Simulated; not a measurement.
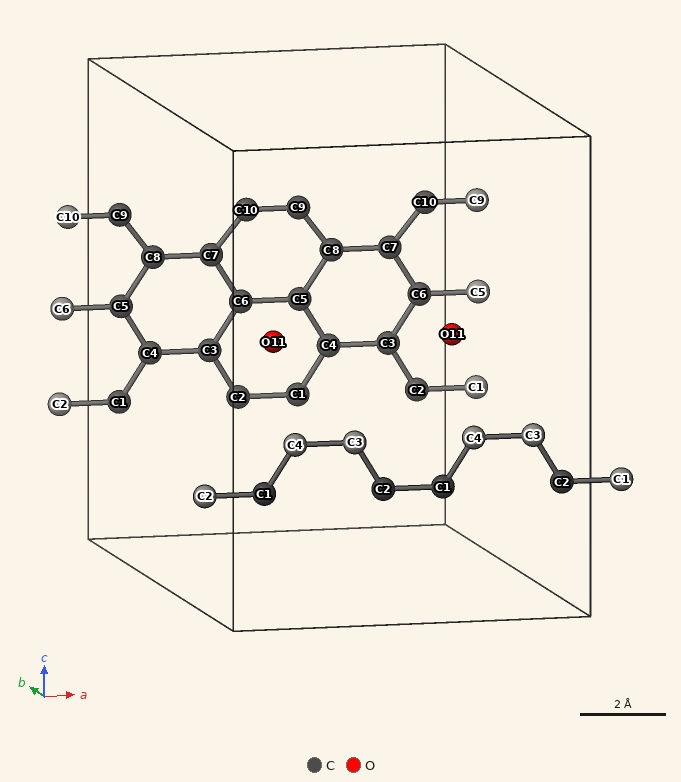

Figure 1. The structure as given in the input (ball-and-stick view of the 2 × 1 repeat of the cell, with the vacuum cut short, seen slightly off an axis; neighbours outside the cell are drawn fainter; atoms are numbered from 1 in the order of the input). An atom can appear more than once, as a periodic image.

Run report: C₁₀O, geometry relaxation (part 1 of 3)

System: C₁₀O (slab, 11 atoms in the cell).
Method: DFT PBE, scalar-relativistic, plane waves, PAW, PAW set soft_1, no spin polarisation.

The structure derives from a Materials Project entry. The run did not end well. The input holds or restrains some coordinates. Figures and captions count atoms from 1; the log counts them from 0 in places.

Log:
```
Engine: dft, x86_64-unknown-linux-gnu
Pseudopotentials: kind: paw
Pseudopotential: C, paw, valence charge 4, recommended cutoff 420 eV (normal), [file]
Pseudopotential: O, paw, valence charge 6, recommended cutoff 420 eV (normal), [file]
Functional definition: PBE
  parameter kappa = 0.804
  parameter beta = 0.06672455060314922
  exchange = pbe_x(kappa = kappa, mu = beta*pi^2/3)
  correlation = pbe_c(beta = beta)
Crystal: 11 atoms, lattice volume = 745.956 Å³
Basis set: ecut = 420 eV, 14525 PW (Γ), exchange–correlation on 60×120×288 points (8 copies of the dense FFT grid, shifted against one another)
Bands: 34, of which v1, the nominal top of the filled ones, is band 23 counted from 1 (22 counted from 0)
Symmetry: 1 space group operations
Space group: P1 (ITA 1), of the structure as read, at distance tolerance 9.1e-5 Å
k-points: 11 of 21 (time reversal used)
Non-local potential: C, projectors of the file, l = 0: 2, l = 1: 2, l = 2: 1
Non-local potential: O, projectors of the file, l = 0: 2, l = 1: 2, l = 2: 1
PAW form: soft (Blöchl's): semilocal exchange-correlation on the pseudo side does not see the compensation charge
PAW one-centre angular grid: C, 110 points (default); XC on 64 Gauss nodes
PAW one-centre angular grid: O, 110 points (default); XC on 64 Gauss nodes
Initial density: superposition of atomic densities (neutral atoms: chi_scale 0, normalization atom)
Initial wavefunctions: pseudopotential atomic-orbital guess
Functional: x = pbe(κ = 0.804, μ = 0.2195149727645171), c = pbe(β = 0.06672455060314922)
SCF iter   1: F=—  HF=-3067.405706 eV  |F-HF|=—  |Δ(HF+E_count)|=         —  Δρ=4.97e-2  dr2=1.61e1  ethr=3.10e-3  p=0.000 e·Å  D=1.82e-7 V/Å  ΔV_dip=-0.00 eV  dr2_dipole=9.70e-2  V_vac-E_F(+/−)=8.44/8.44 eV  ⟨swp⟩=7.9  Hψ=2085  notcnv=0  defer=7
efield: sawtooth ramp at fractional position 0.7951 (placed from the atoms, in the widest stretch of the axis that holds none; the zero of the levels goes with the place), width 0.0400; the density the first Hamiltonian is built on has a dipole p = 0.000 e·Å; the dipole correction subtracts the counter field D = 1.82e-7 V/Å, which shifts the + side's vacuum level by -0.00 eV against the − side's; the planar-averaged density in the ramp window peaks in size at 4.2e-7 e/Å³
preconditioner: auto → LDOS  [insulator: Δε(μ)=0.363 eV  Ē_g=12.960 eV  σ=0.100 eV  W_gap=0.60  n_scr=62 (ndim 8)  ℏωp=9.1 eV  f_vac=0.766  D(μ)=4.57/eV (n_scr^D=16)  ε∞_Penn≈1.5  β→1.0]
SCF iter   2: F=—  HF=-3064.210919 eV  |F-HF|=—  |Δ(HF+E_count)|=    3.19e0  Δρ=5.83e-2  dr2=4.79e1  ethr=3.10e-3  p=-0.091 e·Å  D=-2.22e-2 V/Å  ΔV_dip=0.45 eV  dr2_dipole=3.93e0  V_vac-E_F(+/−)=4.66/4.21 eV  ⟨swp⟩=4.5  Hψ=1094  notcnv=0  defer=45  recentre
SCF iter   3: F=—  HF=-3061.710402 eV  |F-HF|=—  |Δ(HF+E_count)|=    2.50e0  Δρ=1.25e-2  dr2=7.85e-1  ethr=3.10e-3  p=0.038 e·Å  D=9.19e-3 V/Å  ΔV_dip=-0.19 eV  dr2_dipole=2.49e-5  V_vac-E_F(+/−)=6.60/6.79 eV  ⟨swp⟩=3.5  Hψ=938  notcnv=0  defer=54
SCF iter   4: F=—  HF=-3061.548195 eV  |F-HF|=—  |Δ(HF+E_count)|=   1.62e-1  Δρ=6.14e-3  dr2=2.56e-1  ethr=1.71e-3  p=0.057 e·Å  D=1.39e-2 V/Å  ΔV_dip=-0.28 eV  dr2_dipole=9.72e-3  V_vac-E_F(+/−)=6.00/6.28 eV  ⟨swp⟩=2.8  Hψ=778  notcnv=0  defer=54
SCF iter   5: F=—  HF=-3061.531189 eV  |F-HF|=—  |Δ(HF+E_count)|=   1.70e-2  Δρ=1.76e-3  dr2=2.19e-2  ethr=5.56e-4  p=0.064 e·Å  D=1.56e-2 V/Å  ΔV_dip=-0.32 eV  dr2_dipole=1.03e-3  V_vac-E_F(+/−)=6.00/6.32 eV  ⟨swp⟩=1.0  Hψ=320  notcnv=0  defer=54
SCF iter   6: F=—  HF=-3061.530708 eV  |F-HF|=—  |Δ(HF+E_count)|=   4.81e-4  Δρ=8.84e-4  dr2=3.13e-3  ethr=4.77e-5  p=0.065 e·Å  D=1.58e-2 V/Å  ΔV_dip=-0.32 eV  dr2_dipole=1.20e-4  V_vac-E_F(+/−)=6.00/6.32 eV  ⟨swp⟩=1.0  Hψ=320  notcnv=0  defer=54
SCF iter   7: F=—  HF=-3061.530493 eV  |F-HF|=—  |Δ(HF+E_count)|=   2.15e-4  Δρ=2.65e-4  dr2=5.23e-4  ethr=6.80e-6  p=0.063 e·Å  D=1.54e-2 V/Å  ΔV_dip=-0.31 eV  dr2_dipole=1.69e-5  V_vac-E_F(+/−)=5.99/6.30 eV  ⟨swp⟩=2.3  Hψ=497  notcnv=0  defer=54
SCF iter   8: F=—  HF=-3061.530500 eV  |F-HF|=—  |Δ(HF+E_count)|=   6.47e-6  Δρ=1.22e-4  dr2=8.76e-5  ethr=1.14e-6  p=0.062 e·Å  D=1.51e-2 V/Å  ΔV_dip=-0.31 eV  dr2_dipole=9.61e-8  V_vac-E_F(+/−)=5.98/6.29 eV  ⟨swp⟩=2.5  Hψ=497  notcnv=0  defer=54
SCF iter   9: F=—  HF=-3061.530532 eV  |F-HF|=—  |Δ(HF+E_count)|=   3.20e-5  Δρ=7.88e-5  dr2=2.08e-5  ethr=3.40e-8  p=0.062 e·Å  D=1.50e-2 V/Å  ΔV_dip=-0.30 eV  dr2_dipole=9.22e-8  V_vac-E_F(+/−)=5.98/6.28 eV  ⟨swp⟩=24.1  Hψ=3127  notcnv=0
SCF iter  10: F=-3061.530539 eV  HF=-3061.530539 eV  |F-HF|=3.58e-7  |Δ(HF+E_count)|=   7.24e-6  Δρ=2.73e-5  dr2=5.90e-6  ethr=3.40e-8  p=0.061 e·Å  D=1.49e-2 V/Å  ΔV_dip=-0.30 eV  dr2_dipole=4.24e-8  V_vac-E_F(+/−)=5.98/6.28 eV  ⟨swp⟩=12.0  Hψ=1689  notcnv=0
SCF 1 converged in 10 iterations: F = -3061.530539 eV  dr2 = 5.90e-6
  greatest PAW one-centre occupation: 0.886 electrons in one spin orbital (limit 2), on the O atom at site 10 (counted from 0), in its partial waves of l = 0
relax step   1: F+E_penalty+E_count = -3061.53053911 eV  Δ(F+E_penalty+E_count) = +0.000e0 eV  max|allowed force component| = 2.481e-1 eV/Å  Δτ_max = 0.0000 Å  (10 SCF iters, dr2 threshold 1.56e-5 eV, accepted)
Initial density: handed on by an earlier stage of this run
Initial wavefunctions: those handed on with the density
iter 1 solved again at ethr=8.86e-5 eV; its pass at ethr=3.10e-3 eV (dr2=4.07e-2 eV) is discarded
SCF iter   1: F=—  HF=-3061.550044 eV  |F-HF|=—  |Δ(HF+E_count)|=         —  Δρ=4.46e-3  dr2=4.04e-2  ethr=8.86e-5  p=0.061 e·Å  D=1.49e-2 V/Å  ΔV_dip=-0.30 eV  dr2_dipole=5.80e-4  V_vac-E_F(+/−)=5.96/6.26 eV  ⟨swp⟩=1.0  Hψ=1054  notcnv=0  defer=54
efield: sawtooth ramp at fractional position 0.7951 (handed on by an earlier solve), width 0.0400; the density the first Hamiltonian is built on has a dipole p = 0.061 e·Å; the dipole correction subtracts the counter field D = 1.49e-2 V/Å, which shifts the + side's vacuum level by -0.30 eV against the − side's; the planar-averaged density in the ramp window peaks in size at 5.6e-7 e/Å³
preconditioner: auto → LDOS  [metal: Δε(μ)=0.092 eV  Ē_g=12.015 eV  σ=0.100 eV  W_gap=0.47  n_scr=62 (ndim 8)  ℏωp=9.2 eV  f_vac=0.784  D(μ)=8.09/eV (n_scr^D=22)  β→1.0]
SCF iter   2: F=—  HF=-3061.551796 eV  |F-HF|=—  |Δ(HF+E_count)|=   1.75e-3  Δρ=3.24e-3  dr2=3.63e-2  ethr=8.79e-5  p=0.066 e·Å  D=1.60e-2 V/Å  ΔV_dip=-0.32 eV  dr2_dipole=1.21e-3  V_vac-E_F(+/−)=5.95/6.27 eV  ⟨swp⟩=2.0  Hψ=551  notcnv=0  defer=54
SCF iter   3: F=—  HF=-3061.547979 eV  |F-HF|=—  |Δ(HF+E_count)|=   3.82e-3  Δρ=9.66e-4  dr2=2.56e-3  ethr=7.90e-5  p=0.066 e·Å  D=1.60e-2 V/Å  ΔV_dip=-0.32 eV  dr2_dipole=1.95e-5  V_vac-E_F(+/−)=5.95/6.28 eV  ⟨swp⟩=1.1  Hψ=321  notcnv=0  defer=54
SCF iter   4: F=—  HF=-3061.548165 eV  |F-HF|=—  |Δ(HF+E_count)|=   1.86e-4  Δρ=2.96e-4  dr2=7.03e-4  ethr=5.56e-6  p=0.067 e·Å  D=1.62e-2 V/Å  ΔV_dip=-0.33 eV  dr2_dipole=4.76e-5  V_vac-E_F(+/−)=5.95/6.28 eV  ⟨swp⟩=1.0  Hψ=323  notcnv=0  defer=54
SCF iter   5: F=—  HF=-3061.548253 eV  |F-HF|=—  |Δ(HF+E_count)|=   8.75e-5  Δρ=1.38e-4  dr2=2.51e-4  ethr=1.53e-6  p=0.067 e·Å  D=1.63e-2 V/Å  ΔV_dip=-0.33 eV  dr2_dipole=1.81e-5  V_vac-E_F(+/−)=5.95/6.28 eV  ⟨swp⟩=1.0  Hψ=320  notcnv=0  defer=54
SCF iter   6: F=—  HF=-3061.548310 eV  |F-HF|=—  |Δ(HF+E_count)|=   5.78e-5  Δρ=7.28e-5  dr2=4.60e-5  ethr=5.46e-7  p=0.068 e·Å  D=1.64e-2 V/Å  ΔV_dip=-0.33 eV  dr2_dipole=2.58e-6  V_vac-E_F(+/−)=5.95/6.28 eV  ⟨swp⟩=1.2  Hψ=322  notcnv=0  defer=54
SCF iter   7: F=—  HF=-3061.548319 eV  |F-HF|=—  |Δ(HF+E_count)|=   8.94e-6  Δρ=2.28e-5  dr2=5.21e-6  ethr=9.99e-8  p=0.068 e·Å  D=1.64e-2 V/Å  ΔV_dip=-0.33 eV  dr2_dipole=2.05e-7  V_vac-E_F(+/−)=5.95/6.28 eV  ⟨swp⟩=1.8  Hψ=333  notcnv=0  defer=54
SCF iter   8: F=-3061.548323 eV  HF=-3061.548323 eV  |F-HF|=3.14e-7  |Δ(HF+E_count)|=   3.29e-6  Δρ=1.16e-5  dr2=1.44e-6  ethr=8.36e-9  p=0.068 e·Å  D=1.64e-2 V/Å  ΔV_dip=-0.33 eV  dr2_dipole=2.45e-8  V_vac-E_F(+/−)=5.95/6.28 eV  ⟨swp⟩=14.5  Hψ=1954  notcnv=0
SCF 2 converged in 8 iterations: F = -3061.548323 eV  dr2 = 1.44e-6
relax step   2: F+E_penalty+E_count = -3061.54832291 eV  Δ(F+E_penalty+E_count) = -1.778e-2 eV  max|allowed force component| = 2.480e-1 eV/Å  Δτ_max = 0.0717 Å  (8 SCF iters, dr2 threshold 3.85e-6 eV, accepted)
[... from here on the SCF iterations and repeated set-up lines of each step are left out, up to the last step ...]
SCF 3 converged in 9 iterations: F = -3061.596405 eV  dr2 = 1.50e-6
relax step   3: F+E_penalty+E_count = -3061.59640483 eV  Δ(F+E_penalty+E_count) = -4.808e-2 eV  max|allowed force component| = 2.438e-1 eV/Å  Δτ_max = 0.1950 Å  (9 SCF iters, dr2 threshold 3.84e-6 eV, accepted)
SCF 4 converged in 7 iterations: F = -3061.643919 eV  dr2 = 3.06e-5
relax step   4: F+E_penalty+E_count = -3061.64391918 eV  Δ(F+E_penalty+E_count) = -4.751e-2 eV  max|allowed force component| = 2.497e-1 eV/Å  Δτ_max = 0.1950 Å  (7 SCF iters, dr2 threshold 5.74e-5 eV, accepted)
SCF 5 converged in 7 iterations: F = -3061.698857 eV  dr2 = 2.10e-5
relax step   5: F+E_penalty+E_count = -3061.69885674 eV  Δ(F+E_penalty+E_count) = -5.494e-2 eV  max|allowed force component| = 3.318e-1 eV/Å  Δτ_max = 0.1950 Å  (7 SCF iters, dr2 threshold 6.03e-5 eV, accepted)
SCF 6 converged in 7 iterations: F = -3061.778463 eV  dr2 = 2.92e-5
relax step   6: F+E_penalty+E_count = -3061.77846329 eV  Δ(F+E_penalty+E_count) = -7.961e-2 eV  max|allowed force component| = 4.860e-1 eV/Å  Δτ_max = 0.1950 Å  (7 SCF iters, dr2 threshold 1.00e-4 eV, accepted)
SCF 7 converged in 7 iterations: F = -3061.886972 eV  dr2 = 6.67e-6
relax step   7: F+E_penalty+E_count = -3061.88697172 eV  Δ(F+E_penalty+E_count) = -1.085e-1 eV  max|allowed force component| = 6.107e-1 eV/Å  Δτ_max = 0.1950 Å  (7 SCF iters, dr2 threshold 1.00e-4 eV, accepted)
SCF 8 converged in 7 iterations: F = -3062.004661 eV  dr2 = 4.88e-6
relax step   8: F+E_penalty+E_count = -3062.00466126 eV  Δ(F+E_penalty+E_count) = -1.177e-1 eV  max|allowed force component| = 5.604e-1 eV/Å  Δτ_max = 0.1950 Å  (7 SCF iters, dr2 threshold 1.00e-4 eV, accepted)
SCF 9 converged in 7 iterations: F = -3062.097521 eV  dr2 = 3.34e-6
relax step   9: F+E_penalty+E_count = -3062.09752087 eV  Δ(F+E_penalty+E_count) = -9.286e-2 eV  max|allowed force component| = 3.942e-1 eV/Å  Δτ_max = 0.1950 Å  (7 SCF iters, dr2 threshold 1.00e-4 eV, accepted)
SCF 10 converged in 7 iterations: F = -3062.172924 eV  dr2 = 3.96e-5
relax step  10: F+E_penalty+E_count = -3062.17292386 eV  Δ(F+E_penalty+E_count) = -7.540e-2 eV  max|allowed force component| = 4.229e-1 eV/Å  Δτ_max = 0.2000 Å  (7 SCF iters, dr2 threshold 7.69e-5 eV, accepted)
SCF 11 converged in 7 iterations: F = -3062.293452 eV  dr2 = 4.82e-5
relax step  11: F+E_penalty+E_count = -3062.29345246 eV  Δ(F+E_penalty+E_count) = -1.205e-1 eV  max|allowed force component| = 8.907e-1 eV/Å  Δτ_max = 0.1950 Å  (7 SCF iters, dr2 threshold 8.85e-5 eV, accepted)
SCF 12 converged in 7 iterations: F = -3062.544383 eV  dr2 = 2.27e-5
relax step  12: F+E_penalty+E_count = -3062.54438312 eV  Δ(F+E_penalty+E_count) = -2.509e-1 eV  max|allowed force component| = 1.685e0 eV/Å  Δτ_max = 0.1950 Å  (7 SCF iters, dr2 threshold 1.00e-4 eV, accepted)
SCF 13 converged in 6 iterations: F = -3062.919631 eV  dr2 = 2.96e-5
relax step  13: F+E_penalty+E_count = -3062.91963133 eV  Δ(F+E_penalty+E_count) = -3.752e-1 eV  max|allowed force component| = 2.057e0 eV/Å  Δτ_max = 0.1950 Å  (6 SCF iters, dr2 threshold 1.00e-4 eV, accepted)
SCF 14 converged in 6 iterations: F = -3063.315539 eV  dr2 = 1.51e-5
relax step  14: F+E_penalty+E_count = -3063.31553851 eV  Δ(F+E_penalty+E_count) = -3.959e-1 eV  max|allowed force component| = 1.951e0 eV/Å  Δτ_max = 0.1950 Å  (6 SCF iters, dr2 threshold 1.00e-4 eV, accepted)
SCF 15 converged in 6 iterations: F = -3063.667340 eV  dr2 = 7.94e-6
relax step  15: F+E_penalty+E_count = -3063.66733968 eV  Δ(F+E_penalty+E_count) = -3.518e-1 eV  max|allowed force component| = 1.643e0 eV/Å  Δτ_max = 0.1950 Å  (6 SCF iters, dr2 threshold 1.00e-4 eV, accepted)
```

A run of the PBE relaxation behind this (11 atoms in its input) lasted 2.3 min of wall time on 2 threads of Intel Xeon 6975P-C (Granite Rapids), with a peak memory of 0.93 GiB. The command was `dft run input.yaml --threads 2 --pin off --max-ram 6144MiB --backend cpu --events-out ev --progress --plain --runs-dir out`. The host was shared with other jobs. The program was a development build.
